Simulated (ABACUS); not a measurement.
**A series of single points on Ho$_{2}$C**

System: Ho$_{2}$C (3 atoms in the cell).
Method: Kohn-Sham DFT of a periodic cell, PBE, PseudoDojo NC SR 0.4.1 PBE standard, lanthanides 3+ (f in core), spin-polarised (ABACUS 3.10.1).

The 5 runs differ only in the geometry, by an even scaling of the cell at fixed fractional positions. The structure derives from a Materials Project entry.

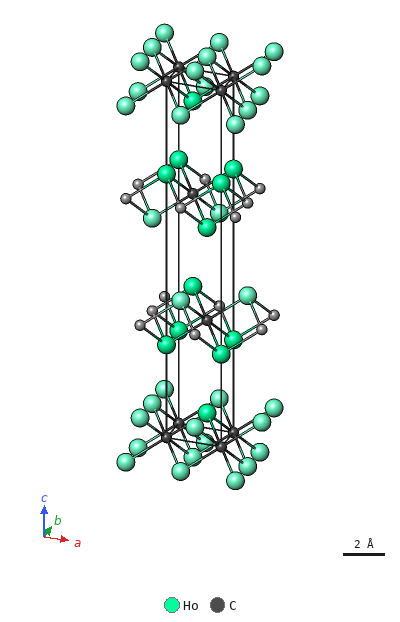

Figure 1. The structure of run 3 (ball-and-stick view of the cell 3 times as large as that of the calculation, set on its symmetry axes, seen at an oblique angle; neighbours outside the cell are drawn fainter).

### Input of run 3
```
INPUT_PARAMETERS
suffix              Ho2C
calculation         scf
basis_type          pw
pseudo_dir          ./
symmetry            1
dft_functional      pbe
ecutwfc             82
pseudo_rcut         10
nspin               2
nbands              17
ks_solver           dav
smearing_method     fd
smearing_sigma      0.00367493
scf_thr             1e-08
scf_nmax            100
mixing_type         broyden
mixing_beta         0.4
cal_force           1
cal_stress          1
kpar                4
```

### File STRU of run 3
```
ATOMIC_SPECIES
Ho 164.9303 Ho.upf
C 12.0110 C.upf

LATTICE_CONSTANT
1.8897261246

LATTICE_VECTORS
1.7727884952 1.0235199149 6.0249996612
-1.7727884952 1.0235199149 6.0249996612
0.0000000000 -2.0470398298 6.0249996612

ATOMIC_POSITIONS
Direct

Ho
0.0
2
0.2602529100 0.2602529100 0.2602529100 1 1 1 mag 0
0.7397470900 0.7397470900 0.7397470900 1 1 1 mag 0

C
0.0
1
0.0000000000 0.0000000000 0.0000000000 1 1 1 mag 0
```

### File KPT of run 3
```
K_POINTS
0
Gamma
9 9 9 0 0 0
```

Command:
```bash
OMP_NUM_THREADS=1 mpirun -np 4 abacus > log
```

Lattice vectors (Å) and fractional positions of run 3:
```
   1.772788    1.023520    6.025000
  -1.772788    1.023520    6.025000
   0.000000   -2.047040    6.025000
Ho  0.260253  0.260253  0.260253
Ho  0.739747  0.739747  0.739747
C   0.000000  0.000000  0.000000
```

Run 2 differs from it as follows:
```diff
-1.7727884952 1.0235199149 6.0249996612
--1.7727884952 1.0235199149 6.0249996612
-0.0000000000 -2.0470398298 6.0249996612
+1.7606457272 1.0165092845 5.9837312451
+-1.7606457272 1.0165092845 5.9837312451
+0.0000000000 -2.0330185690 5.9837312451
```

### Results, with one run withheld

```tsv
run	volume per atom (Å³)	free energy per atom, from the lowest run given (meV)	pressure (GPa)
1	20.972	20.99	5.53
2	21.418	?	?
3	21.865	1.68	1.48
4	22.311	0.00	−0.29
5	22.757	3.04	−1.91
```

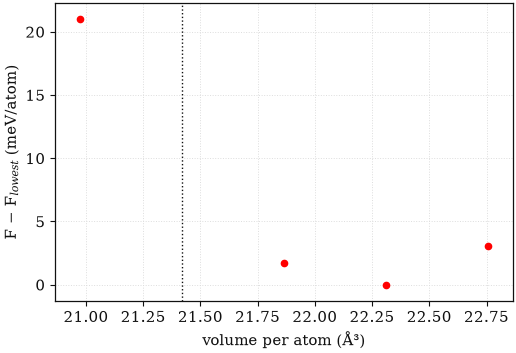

Figure 2. Free energy per atom of the runs given; the dotted line marks run 2.

Fit the runs given and predict run 2.

A quadratic polynomial in V^(−2/3) (the Birch–Murnaghan form), fitted to the 4 runs given, misses them by at most 0.02 meV per atom. With x = V^(−2/3) − 0.12752 Å⁻², it reads F = 0.90077 + 1766.7 x + 8.2751e+05 x² (meV per atom). At run 2 it gives 8.48 meV per atom, and the run itself gives 8.51. The slope of the fit gives a pressure −dF/dV of 3.44 GPa there, and the run prints 3.42 GPa. The fit has its minimum at 22.239 Å³ per atom, where V d²F/dV² gives 84.7 GPa. Cell shape and fractional positions are held, so this is the stiffness under even scaling; the relaxed bulk modulus wasn't computed.

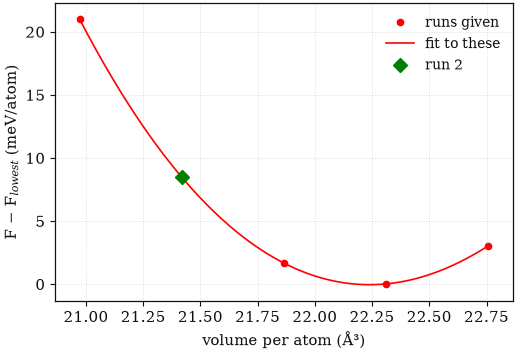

Figure 3. The fit and the withheld run.

### Some lines of the output (run 2)
```
[...]
 E_Fermi        0.7841054383         10.6683017936
 E_Fermi        0.7829100049         10.6520370881
 E_Fermi        0.7822607292         10.6432032393
 E_Fermi        0.7820848257         10.6408099482
 E_Fermi        0.7820683602         10.6405859237
 E_Fermi        0.7820851073         10.6408137800
 E_Fermi        0.7821016187         10.6410384291
 E_Fermi        0.7821089444         10.6411381002
 E_KS(sigma->0) -188.7224915819      -2567.7012262704
 E_Fermi        0.7821132204         10.6411962792
 final etot is -2567.7086451 eV
 EFERMI = 10.641196279 eV
 TOTAL-PRESSURE: 34.159632 KBAR
 !FINAL_ETOT_IS -2567.7086451166555889 eV
```

Notes: Points of doubt noted for this run: f electrons in core.

Timing: 5 timed runs behind this (PBE equation of state; inputs of 3 atoms) needed 3.9 to 6 min of wall time each (median 4.3 min), on 4 MPI ranks of Intel Xeon Platinum 8375C (Ice Lake). The hosts were shared with other jobs.
